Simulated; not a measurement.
**GaP: 5 runs along one coordinate**

System: GaP (I-4m2, 2 atoms in the cell).
Method: DFT PBE, scalar-relativistic, plane waves, PAW, no spin polarisation.

The 5 runs differ only in the geometry, by a strain of the cell at fixed fractional positions. Against run 3, the strain is εxx = η and εyy = η. The structure derives from an entry of the Crystallography Open Database.

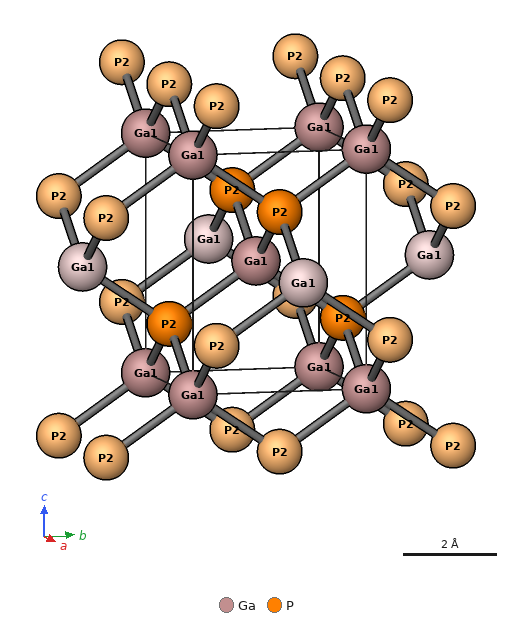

Figure 1. The structure of run 3 (ball-and-stick view of the cell 2 times as large as that of the calculation, set on its symmetry axes, seen slightly off an axis; neighbours outside the cell are drawn fainter; atoms are numbered from 1 in the order of the input).

## Input of run 3
```yaml
crystal:
  lattice:
    - [0.0, 2.7525368124, 2.6149099718]
    - [2.7525368124, 0.0, 2.6149099718]
    - [2.7525368124, 2.7525368124, 0.0]
  atoms:
    - { symbol: Ga, position: [0.0, 0.0, 0.0] }
    - { symbol: P, position: [0.75, 0.75, 0.75] }
basis:
  ecutwfc: 420
kpoints:
  mp_grid: { grid: [8, 8, 8] }
hamiltonian:
  xc: pbe
scf:
  occupations: { method: gaussian, width: 0.05 }
output:
  forces: true
  stress: true
  eigenvalues: true
```

Command:
```bash
dft run input.yaml --threads 2 --pin off --max-ram 5120MiB --backend cpu --events-out ev --progress --plain --runs-dir out
```

Lattice vectors (Å) and fractional positions of run 3:
```
   0.000000    2.752537    2.614910
   2.752537    0.000000    2.614910
   2.752537    2.752537    0.000000
Ga  0.000000  0.000000  0.000000
P   0.750000  0.750000  0.750000
```

Run 2 differs from it as follows:
```diff
-    - [0.0, 2.7525368124, 2.6149099718]
-    - [2.7525368124, 0.0, 2.6149099718]
-    - [2.7525368124, 2.7525368124, 0.0]
+    - [0.0, 2.6837233921, 2.6149099718]
+    - [2.6837233921, 0.0, 2.6149099718]
+    - [2.6837233921, 2.6837233921, 0.0]
```

## Results, with one run withheld

| run | strain parameter η (%) | free energy per atom, from the lowest run given (meV) | pressure (GPa) | gap on the mesh (eV) |
| --- | --- | --- | --- | --- |
| 1 | −5.0000 | 119.00 | 16.73 | 1.36 |
| 2 | −2.5000 | ? | ? | ? |
| 3 | 0.0000 | 4.83 | 4.41 | 1.12 |
| 4 | 2.5000 | 0.00 | 0.07 | 0.99 |
| 5 | 5.0000 | 22.53 | −3.32 | 0.84 |

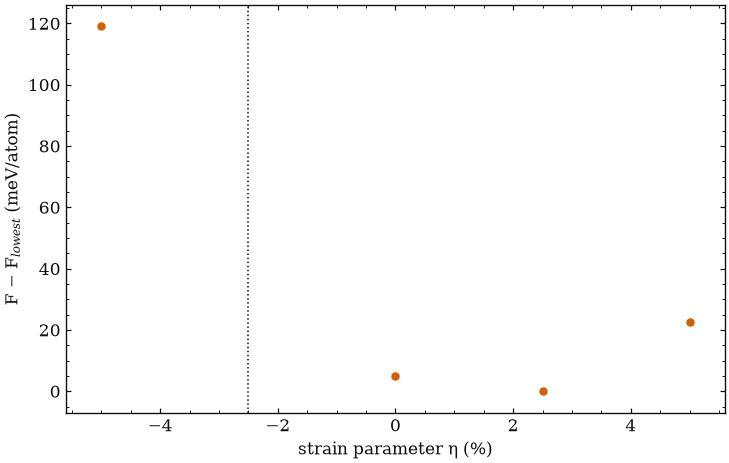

Figure 2. Free energy per atom of the runs given; the dotted line marks run 2.

What should run 2 give?

A quadratic polynomial in the coordinate, fitted to the 4 runs given, misses them by at most 1.63 meV per atom. With x = η − 0.6250, it reads F = 1.0894 − 6.3197 x + 2.5966 x² (meV per atom). At run 2 it gives 46.20 meV per atom, and the run itself gives 42.45. The fit has its minimum at η = 1.8419 %. So low a polynomial doesn't follow these energies more closely. The gap on the mesh goes, without turning, from 1.36 eV in run 1 to 0.84 eV in run 5; run 2 has 1.26 eV. These are gaps of this functional on this mesh, which can miss the band edges; they aren't the measured gap.

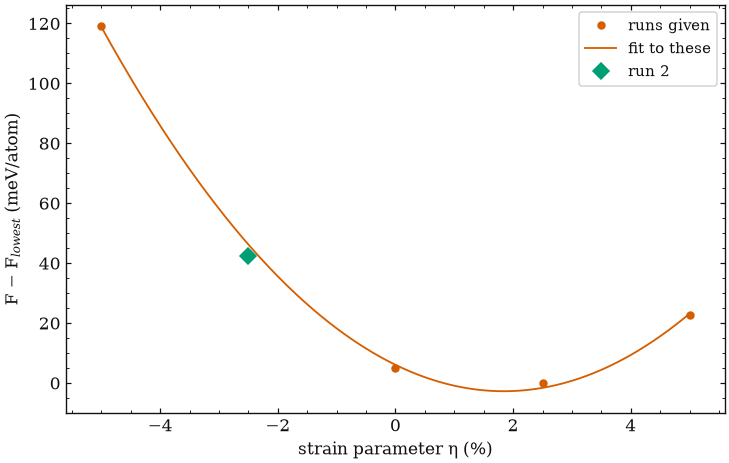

Figure 3. The fit and the withheld run.

## Output, shortened to warnings, some set-up lines, iterations and results (run 2)
```
Basis set: ecut = 420 eV, 733 PW (Γ), exchange–correlation on 54×54×54 points (8 copies of the dense FFT grid, shifted against one another)
Symmetry: 8 space group operations
k-points: 59 of 512 (time reversal used)
Initial density: superposition of atomic densities (neutral atoms: chi_scale 0, normalization atom), corrected by the library's trained network
[...]
SCF iter   1: F=—  HF=-4539.440512 eV  |F-HF|=—  |Δ(HF+E_count)|=         —  Δρ=1.55e-3  dr2=1.11e-3  ethr=1.77e-3  ⟨swp⟩=6.2  Hψ=5118  notcnv=0
SCF iter   2: F=—  HF=-4539.439445 eV  |F-HF|=—  |Δ(HF+E_count)|=   1.07e-3  Δρ=1.65e-3  dr2=5.92e-4  ethr=6.19e-6  ⟨swp⟩=2.5  Hψ=1918  notcnv=0
SCF iter   3: F=—  HF=-4539.439161 eV  |F-HF|=—  |Δ(HF+E_count)|=   2.84e-4  Δρ=6.89e-4  dr2=9.17e-5  ethr=3.29e-6  ⟨swp⟩=2.4  Hψ=1195  notcnv=0
SCF iter   4: F=—  HF=-4539.439194 eV  |F-HF|=—  |Δ(HF+E_count)|=   3.36e-5  Δρ=2.35e-4  dr2=1.14e-5  ethr=5.09e-7  ⟨swp⟩=2.0  Hψ=1303  notcnv=0
SCF iter   5: F=—  HF=-4539.439189 eV  |F-HF|=—  |Δ(HF+E_count)|=   5.28e-6  Δρ=6.00e-5  dr2=1.06e-6  ethr=6.32e-8  ⟨swp⟩=2.1  Hψ=1240  notcnv=0
SCF iter   6: F=—  HF=-4539.439189 eV  |F-HF|=—  |Δ(HF+E_count)|=   2.41e-8  Δρ=4.03e-5  dr2=2.92e-7  ethr=5.92e-9  ⟨swp⟩=2.3  Hψ=1017  notcnv=0
SCF iter   7: F=-4539.439189 eV  HF=-4539.439189 eV  |F-HF|=1.69e-8  |Δ(HF+E_count)|=   1.08e-7  Δρ=9.25e-6  dr2=1.49e-8  ethr=5.56e-10  ⟨swp⟩=5.9  Hψ=3740  notcnv=0
SCF 1 converged in 7 iterations: F = -4539.439189 eV  dr2 = 1.49e-8
SCF converged after 7 iterations
Free energy (F): -4539.439189 eV
Harris-Foulkes:  -4539.439189 eV  (|F-HF|=1.69e-8)
Internal energy: -4539.439189 eV  (E = F + TS)
E sigma→0 (E₀):  -4539.439189 eV
Fermi energy:    8.759249 eV
--- Per-component energies (eV) ---
  E_band       = -44.560081
  E_kinetic    = 188.699275
  E_local      = -2151.456653  (includes V_loc(G=0)·N_el)
  E_nonlocal   = 458.817323
  E_hartree    = 998.914879
  E_xc         = -132.003270
  E_vxc        = -120.638382  (∫ρ·V_xc dr)
  E_paw        = -2557.768748  (= ΣΔE_a)
  E_vpaw       = -417.804134  (= ΣTr[D̂ρ^β])
  E_aug_tail   = -0.000116  (compensation charges beyond the density's cutoff)
  E_ewald      = -1344.641879
  E_smearing   = -0.000000  (= −TS)
  E_closure    = 0.000000  (closes the sum)
  Σ components = -4539.439189   (vs F -4539.439189, Δ=0.00e0)
--- Forces (eV/Å), atoms counted from 1 ---
  atom   1  Ga    -0.00000000    -0.00000000     0.00000000
  atom   2  P      0.00000000     0.00000000     0.00000000
  max |Σ_I F_I| component: 2.78e-17 eV/Å
--- Stress (GPa, compression-positive) ---
        9.289099       0.000000       0.000000
        0.000000       9.289099       0.000000
        0.000000       0.000000      11.077817
  P = ⅓ Tr σ = 9.8853 GPa (98.853 kbar)
```

Time and hardware: 5 timed runs behind this (PBE single point; inputs of 2 atoms) needed 1.1 to 2 s of wall time each (median 1.7 s), on 2 threads of Intel Xeon Platinum 8488C (Sapphire Rapids). The hosts were shared with other jobs. The program was a development build.
